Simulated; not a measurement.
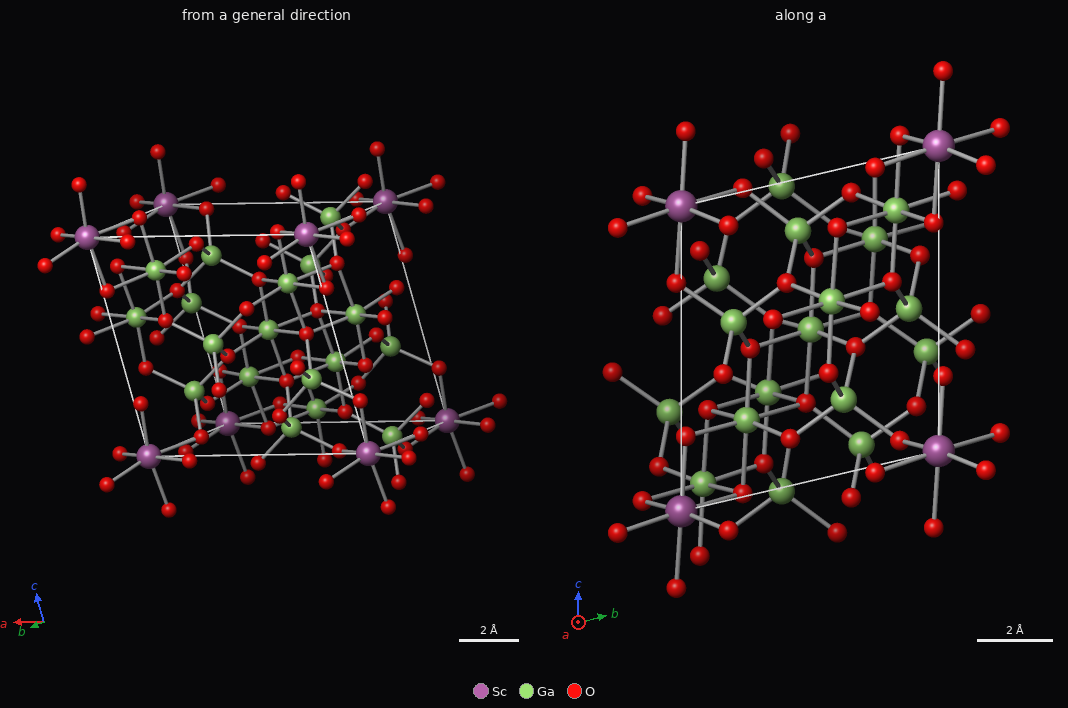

Drawn in the ball-and-stick manner and seen from a general direction and along the a axis. The simulation cell is drawn as a box. Some neighbours outside the box are added.

The cell is given by a = 7.54 Å, b = 7.65 Å, c = 8.42 Å, α = 72.48°, β = 75.38°, γ = 67.31°.

The composition is ScGa$_{15}$O$_{24}$.

### How many neighbours does Sc have, and of what kind?

Each Sc has six O in a distorted octahedral arrangement at about 2.0 to 2.2 Å.

### Describe the connectivity.

The bonds build a three-dimensional framework.

The initial geometry was a structure listed in the Materials Project, repeated into a supercell with a point defect put in. The atoms were relaxed in a fixed cell with the program, DFT PBEsol, scalar-relativistic, plane waves, PAW.

Time and hardware: the PBEsol relaxation behind this (40 atoms in its input) took 1.7 min of wall time on 8 threads of Arm Neoverse N1, with a peak memory of 2 GiB. The host was shared with other jobs. The program was a development build.
